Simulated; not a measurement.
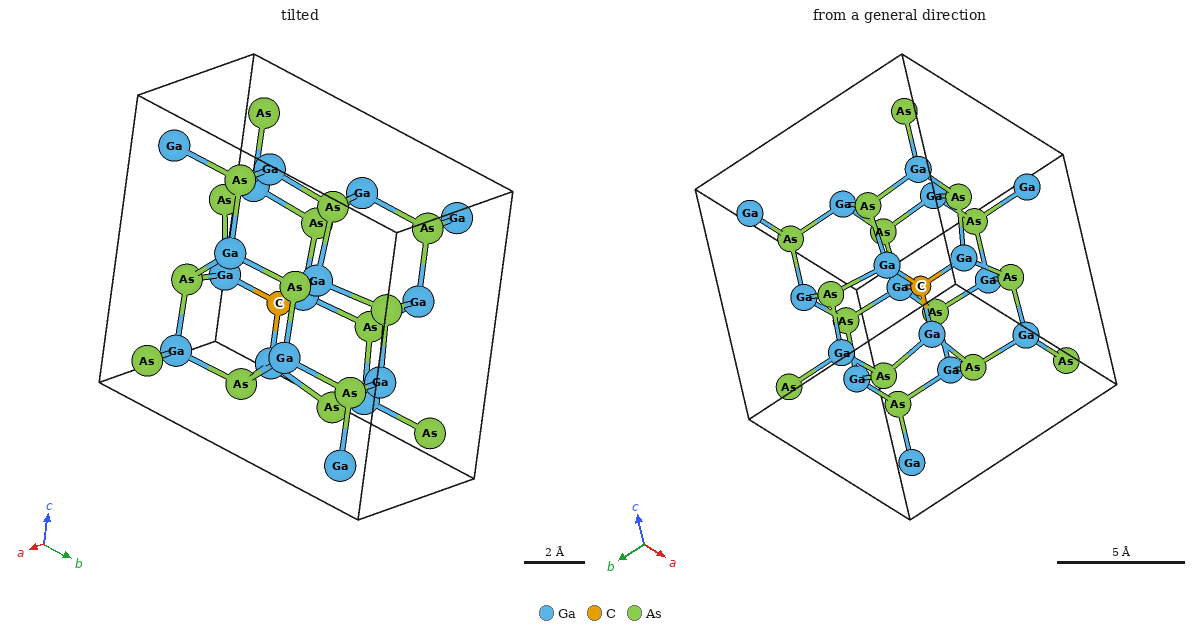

The figure gives a ball-and-stick picture of the atoms, viewed slightly off an axis and from a general direction. The frame is the supercell; atoms at its boundary are shown with their periodic copies. The host is GaAs, in a cell of 32 sites, and the cell carries a charge of -1.

Q: How does this supercell depart from the perfect host?

A: Carbon on an arsenic site (a substitutional impurity). It is bonded to four Ga in a tetrahedral arrangement at about 2.0 Å.

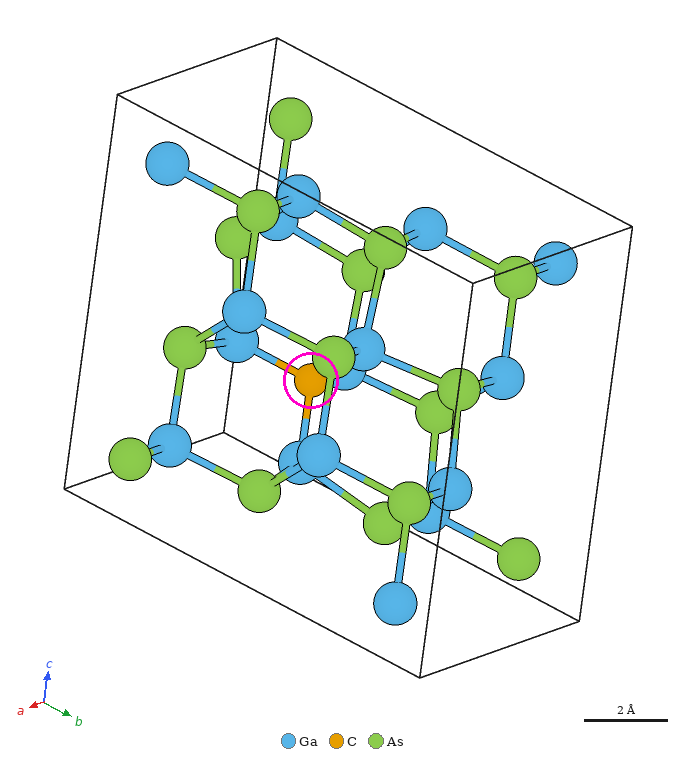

The same cell with a ring at the defect's site.

The atoms were relaxed in the host's cell with DFT PBEsol, scalar-relativistic, plane waves, PAW.

Cost: the PBEsol relaxation behind this (32 atoms in its input) took 3.5 min of wall time on 4 threads of Intel Xeon 6975P-C (Granite Rapids), with a peak memory of 4.7 GiB. The machine was shared with other jobs. The program was a development build.
